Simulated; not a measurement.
**Single-point calculation, with input and output: ZnCdTe2**

ZnCdTe2 (R3m, 4 atoms in the cell), computed with DFT r2SCAN, scalar-relativistic, plane waves, PAW, no spin polarisation.

The structure derives from a Materials Project entry.

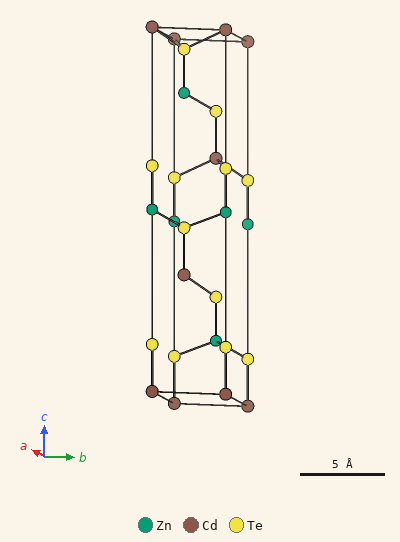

*The structure as given in the input (ball-and-stick view of the cell 3 times as large as that of the calculation, set on its symmetry axes, seen at an oblique angle).*

### Input file
```yaml
crystal:
  lattice:
    - [2.266627103, 1.3086377681, 7.3999045717]
    - [-2.266627103, 1.3086377681, 7.3999045717]
    - [0.0, -2.6172755361, 7.3999045717]
  atoms:
    - { symbol: Zn, position: [0.500207, 0.500207, 0.500207] }
    - { symbol: Cd, position: [0.999394, 0.999394, 0.999394] }
    - { symbol: Te, position: [0.87033, 0.87033, 0.87033] }
    - { symbol: Te, position: [0.380069, 0.380069, 0.380069] }
basis:
  ecutwfc: 500
  fft_grid_basis: typed
kpoints:
  mp_grid: { grid: [9, 9, 9] }
hamiltonian:
  xc: r2scan
scf:
  occupations: { method: gaussian, width: 0.05 }
output:
  forces: true
  stress: true
  eigenvalues: true
  bader: true
  write_density: true
  volumetric_format: npy
  elf: true
```

Launched with:
```bash
dft run input.yaml --threads 1 --pin off --max-ram 2560MiB --backend cpu --events-out ev --progress --plain --runs-dir out
```

### Log
```
Engine: dft, aarch64-unknown-linux-gnu
Pseudopotentials: kind: paw
Pseudopotential: Zn, paw, valence charge 12, recommended cutoff 500 eV (meta_gga), Zn.paw
Pseudopotential: Cd, paw, valence charge 20, recommended cutoff 500 eV (meta_gga), Cd.paw
Pseudopotential: Te, paw, valence charge 16, recommended cutoff 500 eV (meta_gga), Te.paw
Functional definition: r2SCAN
  parameter k0 = 0.174
  parameter k1 = 0.065
  parameter a1 = 4.9479
  exchange = r2scan_x(k0 = k0, k1 = k1, a1 = a1)
  correlation = r2scan_c
Crystal: 4 atoms, lattice volume = 131.697 Å³
Basis set: ecut = 500 eV, 3363 PW (Γ), exchange–correlation on 240×240×240 points (64 copies of the dense FFT grid, shifted against one another)
Bands: 39, of which v1, the nominal top of the filled ones, is band 32 counted from 1 (31 counted from 0)
Symmetry: 6 space group operations
Space group: R3m (ITA 160), of the structure as read, at distance tolerance 5.1e-5 Å
k-points: 85 of 729 (time reversal used)
Non-local potential: Zn, projectors of the file, l = 0: 2, l = 1: 2, l = 2: 3, l = 3: 1
Non-local potential: Cd, projectors of the file, l = 0: 3, l = 1: 2, l = 2: 2, l = 3: 1
Non-local potential: Te, projectors of the file, l = 0: 2, l = 1: 2, l = 2: 2, l = 3: 2
PAW form: soft (Blöchl's): semilocal exchange-correlation on the pseudo side does not see the compensation charge
PAW frozen core: Zn, regenerated for the run's functional (the file was generated under x = pbe(κ = 0.804, μ = 0.2195149727645171), c = pbe(β = 0.06672455060314922))
PAW frozen core: Cd, regenerated for the run's functional (the file was generated under x = pbe(κ = 0.804, μ = 0.2195149727645171), c = pbe(β = 0.06672455060314922))
PAW frozen core: Te, regenerated for the run's functional (the file was generated under x = pbe(κ = 0.804, μ = 0.2195149727645171), c = pbe(β = 0.06672455060314922))
PAW one-centre angular grid: Zn, 590 points (default); XC on 261 of its mesh's 2673 points in the sphere
PAW one-centre angular grid: Cd, 590 points (default); XC on 160 Gauss nodes
PAW one-centre angular grid: Te, 590 points (default); XC on 160 Gauss nodes
Initial density: superposition of atomic densities (neutral atoms: chi_scale 0, normalization atom), corrected by the library's trained network
Initial wavefunctions: pseudopotential atomic-orbital guess
Functional: x = r2scan, c = r2scan; τ floored in thin density (d = 2e-4 eV/Å³)
SCF iter   1: F=—  HF=-25585.664162 eV  |F-HF|=—  |Δ(HF+E_count)|=         —  Δρ=8.86e-3  dr2=5.15e-2  dr2_τ=1.26e-2  ethr=1.77e-3  ⟨swp⟩=7.5  Hψ=14104  notcnv=0  defer=9
preconditioner: auto → Resta (q_TF=auto, 2.419 Å⁻¹)  ε∞=4.0  [insulator: Δε(μ)=1.095 eV  Ē_g=11.297 eV  σ=0.050 eV  W_gap=1.00  n_scr=28 (ndim 8)  ℏωp=19.4 eV  f_vac=0.166  D(μ)=0.00/eV (n_scr^D=0)  ε∞_Penn≈4.0]
SCF iter   2: F=—  HF=-25585.664137 eV  |F-HF|=—  |Δ(HF+E_count)|=   2.41e-5  Δρ=1.98e-3  dr2=3.57e-3  dr2_τ=5.60e-4  ethr=8.04e-5  ⟨swp⟩=2.0  Hψ=5835  notcnv=0  defer=171
SCF iter   3: F=—  HF=-25585.663031 eV  |F-HF|=—  |Δ(HF+E_count)|=   1.11e-3  Δρ=2.03e-3  dr2=2.74e-3  dr2_τ=1.44e-4  ethr=5.58e-6  ⟨swp⟩=2.0  Hψ=4697  notcnv=0  defer=171
SCF iter   4: F=—  HF=-25585.663437 eV  |F-HF|=—  |Δ(HF+E_count)|=   4.06e-4  Δρ=7.60e-4  dr2=5.32e-4  dr2_τ=1.90e-5  ethr=4.28e-6  ⟨swp⟩=1.9  Hψ=3391  notcnv=0  defer=171
SCF iter   5: F=—  HF=-25585.663547 eV  |F-HF|=—  |Δ(HF+E_count)|=   1.10e-4  Δρ=1.72e-4  dr2=5.31e-5  dr2_τ=2.17e-6  ethr=8.31e-7  ⟨swp⟩=3.0  Hψ=5986  notcnv=0  defer=171
SCF iter   6: F=—  HF=-25585.663574 eV  |F-HF|=—  |Δ(HF+E_count)|=   2.71e-5  Δρ=3.81e-5  dr2=1.91e-6  dr2_τ=4.28e-8  ethr=8.30e-8  ⟨swp⟩=2.0  Hψ=4623  notcnv=0  defer=171
SCF iter   7: F=—  HF=-25585.663575 eV  |F-HF|=—  |Δ(HF+E_count)|=   6.96e-7  Δρ=1.20e-5  dr2=2.50e-7  dr2_τ=2.94e-9  ethr=2.98e-9  ⟨swp⟩=2.0  Hψ=5853  notcnv=0  defer=171
SCF iter   8: F=-25585.663575 eV  HF=-25585.663575 eV  |F-HF|=3.50e-9  |Δ(HF+E_count)|=   1.07e-7  Δρ=4.50e-6  dr2=3.36e-8  dr2_τ=1.11e-9  ethr=1.56e-10  ⟨swp⟩=10.2  Hψ=15161  notcnv=0
SCF 1 converged in 8 iterations: F = -25585.663575 eV  dr2 = 3.36e-8
  greatest PAW one-centre occupation: 1.001 electrons in one spin orbital (limit 2), on the Cd atom at site 1 (counted from 0), in its partial waves of l = 1
SCF converged after 8 iterations
Free energy (F): -25585.663575 eV
Harris-Foulkes:  -25585.663575 eV  (|F-HF|=3.50e-9)
Internal energy: -25585.663575 eV  (E = F + TS)
E sigma→0 (E₀):  -25585.663575 eV
Fermi energy:    6.889127 eV
--- Per-component energies (eV) ---
  E_band       = -1152.880113
  E_kinetic    = 994.296235
  E_local      = -8994.177538  (includes V_loc(G=0)·N_el)
  E_nonlocal   = 32.449042
  E_hartree    = 4529.319117
  E_xc         = -520.914035
  E_vxc        = -520.551040  (∫ρ·V_xc dr)
  E_paw        = -15330.668492  (= ΣΔE_a)
  E_vpaw       = -1757.427365  (= ΣTr[D̂ρ^β])
  E_aug_tail   = -0.000122  (compensation charges beyond the density's cutoff)
  E_vtau       = 33.895427  (kinetic-family band-sum trace: ∫τ·v_τ [+ j·A + Jᵃ·Aᵃ] dr)
  E_ewald      = -6295.790102
  E_core_change = -0.177678  (= ΣΔE_core)
  E_smearing   = -0.000000  (= −TS)
  E_closure    = -0.000000  (closes the sum)
  Σ components = -25585.663575   (vs F -25585.663575, Δ=0.00e0)
--- Forces (eV/Å), atoms counted from 1 ---
  atom   1  Zn     0.00000000     0.00000000     0.01675651
  atom   2  Cd     0.00000000    -0.00000000    -0.06219394
  atom   3  Te    -0.00000000     0.00000000     0.01970389
  atom   4  Te     0.00000000     0.00000000     0.02573028
  max |Σ_I F_I| component: 3.27e-6 eV/Å
--- Stress (GPa, compression-positive) ---
       -1.413075       0.000000       0.000000
        0.000000      -1.413075       0.000000
        0.000000       0.000000      -1.200275
  P = ⅓ Tr σ = -1.3421 GPa (-13.421 kbar)
--- Band table (eV; the first three rows and the last of 85) ---
  k-point 0: bands = ["-98.5656", "-58.7185", "-58.7185", "-58.7145", "-30.5684", "-30.5684", "-30.5615", "-30.5553", "-30.5553", "-30.4088", "-30.4008", "-30.4008", "-30.3877", "-30.3877", "-5.2301", "-4.6247", "-2.1589", "-2.1589", "-1.9347", "-1.9347", "-1.9273", "-0.5587", "-0.5587", "-0.4043", "-0.3992", "-0.3992", "1.7248", "5.4484", "5.4484", "6.2371", "6.3167", "6.3167", "7.4601", "8.5076", "11.1806", "11.1806", "11.2431", "11.9222", "11.9222"]
  k-point 1: bands = ["-98.5656", "-58.7185", "-58.7185", "-58.7145", "-30.5684", "-30.5683", "-30.5615", "-30.5553", "-30.5553", "-30.4087", "-30.4009", "-30.4008", "-30.3877", "-30.3876", "-5.1738", "-4.6021", "-2.1488", "-2.1374", "-1.9485", "-1.9340", "-1.9029", "-0.5531", "-0.5512", "-0.4113", "-0.3992", "-0.3881", "1.7995", "4.8461", "5.3410", "5.4807", "6.1310", "6.1405", "8.2170", "9.0430", "10.9442", "11.4560", "11.4709", "11.6640", "12.2146"]
  k-point 2: bands = ["-98.5656", "-58.7185", "-58.7185", "-58.7145", "-30.5684", "-30.5681", "-30.5613", "-30.5554", "-30.5553", "-30.4086", "-30.4010", "-30.4008", "-30.3877", "-30.3874", "-5.0217", "-4.5486", "-2.1245", "-2.0806", "-1.9588", "-1.9306", "-1.8539", "-0.5351", "-0.5327", "-0.4188", "-0.3983", "-0.3639", "1.9653", "3.9157", "4.3069", "5.0983", "5.7400", "5.7475", "9.0088", "9.6812", "10.6973", "11.5829", "12.1495", "12.2078", "12.9532"]
  k-point 84: bands = ["-98.5656", "-58.7185", "-58.7185", "-58.7145", "-30.5684", "-30.5683", "-30.5615", "-30.5553", "-30.5553", "-30.4087", "-30.4009", "-30.4008", "-30.3877", "-30.3876", "-5.0098", "-4.7821", "-2.1485", "-2.1338", "-2.0106", "-1.9335", "-1.9315", "-0.5547", "-0.5527", "-0.5025", "-0.4009", "-0.3995", "3.2550", "3.6345", "5.1059", "5.4543", "5.6610", "5.9777", "8.7723", "9.5130", "10.8660", "11.7251", "11.7325", "11.9373", "12.4777"]
--- Bader charges: 4 sites ---
  site symbol  charge [e]  shift [e]
     0     Zn      0.6330     0.0029
     1     Cd      0.6048     0.0012
     2     Te     -0.6255     0.0024
     3     Te     -0.6123     0.0017
  estimated error of the sums over rays = 3.5e-4 e
```

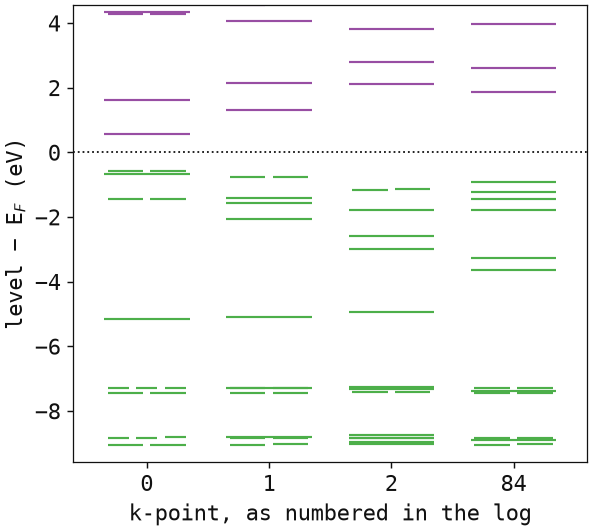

*Kohn–Sham levels near the Fermi level (dotted) at the few k-points that the log prints; levels within 0.02 eV of each other stand side by side.*

Among these points the highest filled and lowest empty levels are 1.14 eV apart, which is the gap on the mesh.

### Key numbers

- outcome: converged
- space group (tolerance 0.01 Å): R3m (160)
- electrons treated: 64
- free energy: −25585.6636 eV
- Fermi energy: 6.889 eV
- gap on the k-point mesh: 1.14 eV
- pressure: −1.34 GPa
- largest force (length of the vector): 0.062 eV/Å
- hardware: 1 thread of Arm Neoverse V2, 24 GiB of memory available, shared host
- wall time: 2.2 min
- peak memory: 1.5 GiB
